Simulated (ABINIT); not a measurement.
## Dielectric calculation, with input and output: Bi2Te2Se (part 3 of 3)

The same run, continued: Bi2Te2Se (R-3m, 5 atoms in the cell); Kohn-Sham DFT of a periodic cell, PBEsol, JTH PAW PBE v2.0 sp, no spin polarisation (ABINIT 10.8.3); cutoff 299.33 eV, 4×4×4 k-mesh, fixed occupations. The structure derives from a Materials Project entry. The settings are looser than a standard set-up, so the numbers are not reference values.

Geometry of the input (Å; fractional positions):
```
2.1610  1.2476  10.5856
-2.1610  1.2476  10.5856
0.0000  -2.4953  10.5856
Bi 0.3917  0.3917  0.3917
Bi 0.6083  0.6083  0.6083
Te 0.7804  0.7804  0.7804
Te 0.2196  0.2196  0.2196
Se 0.0000  0.0000  0.0000
```

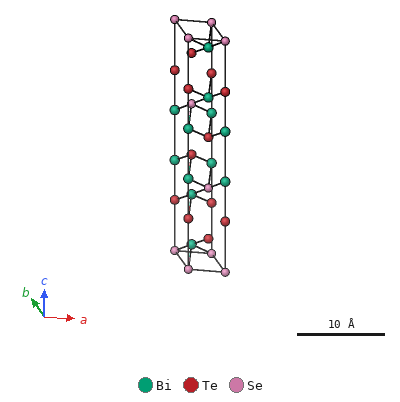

Fig. 1: The structure as given in the input (ball-and-stick view of the cell 3 times as large as that of the calculation, set on its symmetry axes, seen at an oblique angle). An atom can appear more than once, as a periodic image.

The program's output, continued:
```
--------------------------------------------------------------------------------
 Perturbation wavevector (in red.coord.)   0.000000  0.000000  0.000000
 Perturbation : derivative vs k along direction   3
 The set of symmetries contains only one element for this perturbation.
 symkpt : not enough symmetry to change the number of k points.

--------------------------------------------------------------------------------

--------------------------------------------------------------------------------

 Initialisation of the first-order wave-functions :
  ireadwf=   0

--- !BeginCycle
iteration_state: {dtset: 2, }
solver: {iscf: -3, nstep: 80, nline: 4, wfoptalg: 10, }
tolerances: {tolwfr: 1.00E-18, }
...

     iter   2DEtotal(Ha)        deltaE(Ha) residm    vres2
-ETOT  1  -28.280896412015     -2.828E+01 7.422E-01 0.000E+00
 ETOT  2  -28.424191605200     -1.433E-01 3.472E-02 0.000E+00
 ETOT  3  -28.427386236877     -3.195E-03 1.349E-03 0.000E+00
 ETOT  4  -28.427578530596     -1.923E-04 1.852E-04 0.000E+00
 ETOT  5  -28.427600906084     -2.238E-05 3.176E-05 0.000E+00
 ETOT  6  -28.427605394756     -4.489E-06 1.138E-05 0.000E+00
 ETOT  7  -28.427606568738     -1.174E-06 1.962E-06 0.000E+00
 ETOT  8  -28.427606912204     -3.435E-07 9.404E-07 0.000E+00
 ETOT  9  -28.427607015720     -1.035E-07 1.662E-07 0.000E+00
 ETOT 10  -28.427607047479     -3.176E-08 1.007E-07 0.000E+00
 ETOT 11  -28.427607057251     -9.772E-09 1.570E-08 0.000E+00
 ETOT 12  -28.427607060272     -3.021E-09 1.022E-08 0.000E+00
 ETOT 13  -28.427607061207     -9.347E-10 1.503E-09 0.000E+00
 ETOT 14  -28.427607061496     -2.897E-10 9.864E-10 0.000E+00
 ETOT 15  -28.427607061586     -8.988E-11 1.442E-10 0.000E+00
 ETOT 16  -28.427607061614     -2.783E-11 9.521E-11 0.000E+00
 ETOT 17  -28.427607061623     -8.779E-12 1.384E-11 0.000E+00
 ETOT 18  -28.427607061626     -2.697E-12 9.243E-12 0.000E+00
 ETOT 19  -28.427607061627     -8.740E-13 1.333E-12 0.000E+00
 ETOT 20  -28.427607061627     -1.812E-13 9.002E-13 0.000E+00
 ETOT 21  -28.427607061627     -1.172E-13 1.288E-13 0.000E+00
 ETOT 22  -28.427607061627     -4.619E-14 8.776E-14 0.000E+00
 ETOT 23  -28.427607061627      3.197E-14 1.249E-14 0.000E+00
 ETOT 24  -28.427607061627      1.066E-14 8.555E-15 0.000E+00
 ETOT 25  -28.427607061627      7.105E-15 1.214E-15 0.000E+00
 ETOT 26  -28.427607061627     -2.132E-14 8.337E-16 0.000E+00
 ETOT 27  -28.427607061627      3.197E-14 1.181E-16 0.000E+00
 ETOT 28  -28.427607061627      1.421E-14 8.123E-17 0.000E+00
 ETOT 29  -28.427607061627     -1.066E-14 1.150E-17 0.000E+00
 ETOT 30  -28.427607061627     -2.487E-14 7.914E-18 0.000E+00
 ETOT 31  -28.427607061627     -4.263E-14 1.120E-18 0.000E+00
 ETOT 32  -28.427607061627      2.132E-14 9.930E-19 0.000E+00

 At SCF step   32   max residual=  9.93E-19 < tolwfr=  1.00E-18 =>converged.
================================================================================

 ----iterations are completed or convergence reached----

 Mean square residual over all n,k,spin=   56.176E-20; max=  99.301E-20
 dfpt_looppert : ek2=    4.4804666754E+01
          f-sum rule ratio=    1.1555183235E+00
 Expectation of eigenvalue derivatives (hartree) for nkpt=  36  k points:
  (in case of degenerate eigenvalues, averaged derivative)
 kpt#   1, nband= 14, wtk=  0.01563, kpt=  0.0000  0.0000  0.0000 (reduced coord)
   0.00000   -0.00000   -0.00000    0.00000   -0.00000    0.00000   -0.00000   -0.00000
  -0.00000    0.00000    0.00000    0.00000    0.00000   -0.00000
 prteigrs : prtvol=0 or 1, do not print more k-points.

 2DEtotal=   -0.2842760706E+02 Ha. Also 2DEtotal=   -0.773554595803E+03 eV
    (  non-var. 2DEtotal :   -2.8427607057E+01 Ha)
================================================================================

 ---- first-order wavefunction calculations are completed ----

 respfn : d/dk was computed, but no 2DTE, so no DDB output.

================================================================================
== DATASET  3 ==================================================================

--- !DatasetInfo
iteration_state: {dtset: 3, }
dimensions: {natom: 5, nkpt: 36, mband: 14, nsppol: 1, nspinor: 1, nspden: 1, mpw: 2030, }
cutoff_energies: {ecut:  11.0, pawecutdg:  22.0, }
electrons: {nelect:   2.80000000E+01, charge:   0.00000000E+00, occopt:   1.00000000E+00, tsmear:   1.00000000E-02, }
meta: {optdriver: 1, rfelfd: 3, }
...

 mkfilename : getwfk/=0, take file _WFK from output of DATASET   1.

 mkfilename : getddk/=0, take file _1WF from output of DATASET   2.

 Real(R)+Recip(G) space primitive vectors, cartesian coordinates (Bohr,Bohr^-1):
 R(1)=  4.0836391  2.3576901 20.0038305  G(1)=  0.1224398  0.0706907  0.0166635
 R(2)= -4.0836391  2.3576901 20.0038305  G(2)= -0.1224398  0.0706907  0.0166635
 R(3)=  0.0000000 -4.7153803 20.0038305  G(3)=  0.0000000 -0.1413813  0.0166635
 Unit cell volume ucvol=  1.1555760E+03 bohr^3
 Angles (23,13,12)=  2.29215596E+01  2.29215596E+01  2.29215596E+01 degrees
 setup1 : take into account q-point for computing boxcut.

 Coarse grid specifications (used for wave-functions):

 getcut: wavevector=  0.0000  0.0000  0.0000  ngfft=  64  64  64
         ecut(hartree)=     11.000   => boxcut(ratio)=   2.08778

 Fine grid specifications (used for densities):

 getcut: wavevector=  0.0000  0.0000  0.0000  ngfft=  90  90  90
         ecut(hartree)=     22.000   => boxcut(ratio)=   2.07492
--------------------------------------------------------------------------------

-open ddk wf file :runo_DS2_1WF16
-open ddk wf file :runo_DS2_1WF17
-open ddk wf file :runo_DS2_1WF18

 ==>  initialize data related to q vector <==

 The list of irreducible perturbations for this q vector is:
    1)    idir= 1    ipert=   7

================================================================================

 The perturbation idir=   2  ipert=   7 is
 symmetric of a previously calculated perturbation.
 So, its SCF calculation is not needed.

 The perturbation idir=   3  ipert=   7 is
 symmetric of a previously calculated perturbation.
 So, its SCF calculation is not needed.

--------------------------------------------------------------------------------
 Perturbation wavevector (in red.coord.)   0.000000  0.000000  0.000000
 Perturbation : homogeneous electric field along direction   1
 The set of symmetries contains only one element for this perturbation.
 symkpt : not enough symmetry to change the number of k points.

--------------------------------------------------------------------------------

--------------------------------------------------------------------------------

 Initialisation of the first-order wave-functions :
  ireadwf=   0

--- !BeginCycle
iteration_state: {dtset: 3, }
solver: {iscf: 7, nstep: 80, nline: 4, wfoptalg: 10, }
tolerances: {tolvrs: 1.00E-09, }
...

     iter   2DEtotal(Ha)        deltaE(Ha) residm    vres2
-ETOT  1  -1948.8310420179     -1.949E+03 1.527E+02 2.892E+06
 ETOT  2  -2039.0931426134     -9.026E+01 7.492E+00 7.852E+04
 ETOT  3  -2043.8714190193     -4.778E+00 1.060E+00 1.785E+04
 ETOT  4  -2044.4728923171     -6.015E-01 1.378E-01 2.320E+02
 ETOT  5  -2044.4944614630     -2.157E-02 4.421E-02 7.991E+01
 ETOT  6  -2044.4994853605     -5.024E-03 8.402E-03 2.552E+00
 ETOT  7  -2044.5005533273     -1.068E-03 4.124E-03 1.092E+00
 ETOT  8  -2044.5008848640     -3.315E-04 7.640E-04 3.385E-02
 ETOT  9  -2044.5009830455     -9.818E-05 3.953E-04 4.561E-02
 ETOT 10  -2044.5010142700     -3.122E-05 7.460E-05 1.768E-02
 ETOT 11  -2044.5010241192     -9.849E-06 3.750E-05 3.062E-04
 ETOT 12  -2044.5010271530     -3.034E-06 7.445E-06 6.445E-04
 ETOT 13  -2044.5010281129     -9.599E-07 3.696E-06 2.951E-04
 ETOT 14  -2044.5010284156     -3.027E-07 7.031E-07 1.299E-04
 ETOT 15  -2044.5010285124     -9.678E-08 3.954E-07 1.203E-04
 ETOT 16  -2044.5010285444     -3.204E-08 6.532E-08 4.787E-07
 ETOT 17  -2044.5010285539     -9.500E-09 3.933E-08 1.425E-07
 ETOT 18  -2044.5010285569     -2.986E-09 6.708E-09 3.555E-06
 ETOT 19  -2044.5010285579     -9.529E-10 3.726E-09 8.974E-07
 ETOT 20  -2044.5010285582     -3.608E-10 6.153E-10 5.823E-08
 ETOT 21  -2044.5010285582     -1.728E-11 3.797E-10 9.336E-09
 ETOT 22  -2044.5010285583     -5.139E-11 5.909E-11 5.840E-09
 ETOT 23  -2044.5010285583     -2.774E-11 3.812E-11 3.104E-10

 At SCF step   23       vres2   =  3.10E-10 < tolvrs=  1.00E-09 =>converged.
-open ddk wf file :runo_DS2_1WF16
-open ddk wf file :runo_DS2_1WF17
-open ddk wf file :runo_DS2_1WF18
================================================================================

 ----iterations are completed or convergence reached----

 Mean square residual over all n,k,spin=   75.641E-15; max=  38.121E-12

 2DEtotal=   -0.2044501029E+04 Ha. Also 2DEtotal=   -0.556337071684E+05 eV
    (  non-var. 2DEtotal :   -2.0445010244E+03 Ha)
================================================================================

 ---- first-order wavefunction calculations are completed ----

 ==> Compute Derivative Database <==
 The violation of the charge neutrality conditions
 by the effective charges is as follows :
    atom        electric field
 displacement     direction
       1               1       -0.456367        0.000000
       1               2       -0.000000        0.000000
       1               3        0.000000        0.000000
       2               1        0.000000        0.000000
       2               2       -0.456367        0.000000
       2               3       -0.000000        0.000000
       3               1       -0.000000        0.000000
       3               2        0.000000        0.000000
       3               3       -0.071396        0.000000

 Effective charge tensors after
 imposition of the charge neutrality (if requested by user),
 and eventual restriction to some part :
   atom    displacement
         1         1    6.287752E+00    1.957733E-10   -7.121027E-10
         1         2    1.845072E-10    6.287752E+00    8.572186E-10
         1         3   -1.128801E-09    1.602228E-09    1.088420E+00
         2         1    6.287752E+00   -1.957073E-10    6.654418E-10
         2         2   -2.057837E-10    6.287752E+00   -8.195658E-10
         2         3    1.223593E-09   -1.229056E-09    1.088420E+00
         3         1   -3.660665E+00   -6.851935E-11    4.309868E-10
         3         2   -7.392740E-11   -3.660665E+00   -5.018968E-10
         3         3    7.909172E-10   -1.070992E-09    3.876992E-02
         4         1   -3.660665E+00    8.309770E-11   -4.463237E-10
         4         2    8.892453E-11   -3.660665E+00    4.221846E-10
         4         3   -8.880816E-10    7.434676E-10    3.876994E-02
         5         1   -5.254174E+00   -1.464436E-11    6.199773E-11
         5         2    6.279352E-12   -5.254174E+00    4.205935E-11
         5         3    2.372218E-12   -4.564785E-11   -2.254379E+00
 Now, the imaginary part of the dynamical matrix is zeroed

  Dielectric tensor, in cartesian coordinates,
     j1       j2             matrix element
  dir pert dir pert     real part    imaginary part

   1    7   1    7        28.9028475830        -0.0000000000

   2    7   2    7        28.9028475949        -0.0000000000

   3    7   3    7        20.5493498865        -0.0000000000

  Effective charges, in cartesian coordinates,
  (from electric field response)
   if specified in the inputs, charge neutrality has been imposed
     j1       j2             matrix element
  dir pert dir pert     real part    imaginary part

   1    1   1    7         6.2877524163         0.0000000000
   1    2   1    7         6.2877524035         0.0000000000
   1    3   1    7        -3.6606653284         0.0000000000
   1    4   1    7        -3.6606653252         0.0000000000
   1    5   1    7        -5.2541741595         0.0000000000

   2    1   2    7         6.2877524168         0.0000000000
   2    2   2    7         6.2877524031         0.0000000000
   2    3   2    7        -3.6606653286         0.0000000000
   2    4   2    7        -3.6606653251         0.0000000000
   2    5   2    7        -5.2541741595         0.0000000000

   3    1   3    7         1.0884196623         0.0000000000
   3    2   3    7         1.0884196333         0.0000000000
   3    3   3    7         0.0387699214         0.0000000000
   3    4   3    7         0.0387699400         0.0000000000
   3    5   3    7        -2.2543791561         0.0000000000

  Warning: The rigid-atom proper piezoelectric tensor
  from  electric field response requires nsym=1

== END DATASET(S) ==============================================================
================================================================================

 -outvars: echo values of variables after computation  --------
            acell      2.0552081348E+01  2.0552081348E+01  2.0552081348E+01 Bohr
           etotal1    -3.7724398161E+01
           etotal2    -2.8427607062E+01
           etotal3    -2.0445010286E+03
            fcart1    -2.0260682752E-19 -5.3860738582E-21 -1.0633181813E-03
                       1.1675889792E-19 -5.8323189287E-19  1.0633181813E-03
                       1.8822017659E-19  1.4251486843E-19 -2.4198421567E-04
                      -5.9448282189E-20  2.4989710939E-19  2.4198421567E-04
                      -4.2923964800E-20  1.9620598891E-19 -4.3368086899E-20
            fcart3     0.0000000000E+00  0.0000000000E+00  0.0000000000E+00
                       0.0000000000E+00  0.0000000000E+00  0.0000000000E+00
                       0.0000000000E+00  0.0000000000E+00  0.0000000000E+00
                       0.0000000000E+00  0.0000000000E+00  0.0000000000E+00
                       0.0000000000E+00  0.0000000000E+00  0.0000000000E+00
            rprim      1.9869710780E-01  1.1471782870E-01  9.7332383060E-01
                      -1.9869710780E-01  1.1471782870E-01  9.7332383060E-01
                       0.0000000000E+00 -2.2943565740E-01  9.7332383060E-01
           strten1     4.2961518439E-05  4.2961514226E-05  5.4502076473E-05
                       0.0000000000E+00  0.0000000000E+00  0.0000000000E+00
           strten3     0.0000000000E+00  0.0000000000E+00  0.0000000000E+00
                       0.0000000000E+00  0.0000000000E+00  0.0000000000E+00
           xangst     -1.1066292284E-17 -1.6575759461E-16  1.2439779286E+01
                       1.8437049262E-17 -3.5801210485E-17  1.9316934457E+01
                       4.2218019181E-17  3.2166587564E-17  2.4783094060E+01
                       1.7760912640E-17  1.6076652206E-17  6.9736196827E+00
                       0.0000000000E+00  0.0000000000E+00  0.0000000000E+00
             xred      3.9172124000E-01  3.9172124000E-01  3.9172124000E-01
                       6.0827876000E-01  6.0827876000E-01  6.0827876000E-01
                       7.8040487000E-01  7.8040487000E-01  7.8040487000E-01
                       2.1959513000E-01  2.1959513000E-01  2.1959513000E-01
                       0.0000000000E+00  0.0000000000E+00  0.0000000000E+00
 Calculation completed.
```

File anaddb.abo:
```
.Version 10.8.3 of ANADDB
================================================================================

 -outvars_anaddb: echo values of input variables ----------------------

 Flags :
     dieflag         2
 Miscellaneous information :
         asr         2

================================================================================

 read the DDB information and perform some checks

  ==== Info on the Cryst% object ====
 Real(R)+Recip(G) space primitive vectors, cartesian coordinates (Bohr,Bohr^-1):
 R(1)=  4.0836391  2.3576901 20.0038305  G(1)=  0.1224398  0.0706907  0.0166635
 R(2)= -4.0836391  2.3576901 20.0038305  G(2)= -0.1224398  0.0706907  0.0166635
 R(3)=  0.0000000 -4.7153803 20.0038305  G(3)=  0.0000000 -0.1413813  0.0166635
 Unit cell volume ucvol=  1.1555760E+03 bohr^3
 Angles (23,13,12)=  2.29215596E+01  2.29215596E+01  2.29215596E+01 degrees
 Time-reversal symmetry is present
 Reduced atomic positions [iatom, xred, symbol]:
    1)    0.3917212  0.3917212  0.3917212  Bi
    2)    0.6082788  0.6082788  0.6082788  Bi
    3)    0.7804049  0.7804049  0.7804049  Te
    4)    0.2195951  0.2195951  0.2195951  Te
    5)    0.0000000  0.0000000  0.0000000  Se

 DDB file with 3 blocks has been read.

================================================================================

 Dielectric Tensor and Effective Charges

 anaddb : Zero the imaginary part of the Dynamical Matrix at Gamma,
   and impose the ASR on the effective charges

 The violation of the charge neutrality conditions
 by the effective charges is as follows :
    atom        electric field
 displacement     direction
       1               1       -0.456367        0.000000
       1               2       -0.000000        0.000000
       1               3       -0.000000        0.000000
       2               1        0.000000        0.000000
       2               2       -0.456367        0.000000
       2               3        0.000000        0.000000
       3               1       -0.000000        0.000000
       3               2       -0.000000        0.000000
       3               3       -0.071396        0.000000

 Effective charge tensors after
 imposition of the charge neutrality (if requested by user),
 and eventual restriction to some part :
   atom    displacement
         1         1    6.287752E+00    1.457097E-16    8.253073E-16
         1         2    6.015792E-18    6.287752E+00   -1.208215E-15
         1         3    3.811996E-17    1.306251E-17    1.088420E+00
         2         1    6.287752E+00    1.411619E-16    8.616897E-16
         2         2    1.315876E-16    6.287752E+00    5.681415E-16
         2         3    2.331982E-17   -5.632643E-17    1.088420E+00
         3         1   -3.660665E+00    1.394833E-16    4.860586E-15
         3         2    1.773410E-16   -3.660665E+00   -1.748864E-15
         3         3    1.474697E-17   -4.139227E-17    3.876993E-02
         4         1   -3.660665E+00    1.394833E-16    1.380637E-15
         4         2    3.029128E-16   -3.660665E+00    1.803849E-15
         4         3   -5.317171E-20   -4.139227E-17    3.876993E-02
         5         1   -5.254174E+00   -5.658383E-16   -7.928220E-15
         5         2   -6.178573E-16   -5.254174E+00    5.850888E-16
         5         3   -7.613357E-17    1.260485E-16   -2.254379E+00
 Now, the imaginary part of the dynamical matrix is zeroed

================================================================================

 anaddb : the run completed successfully.
```
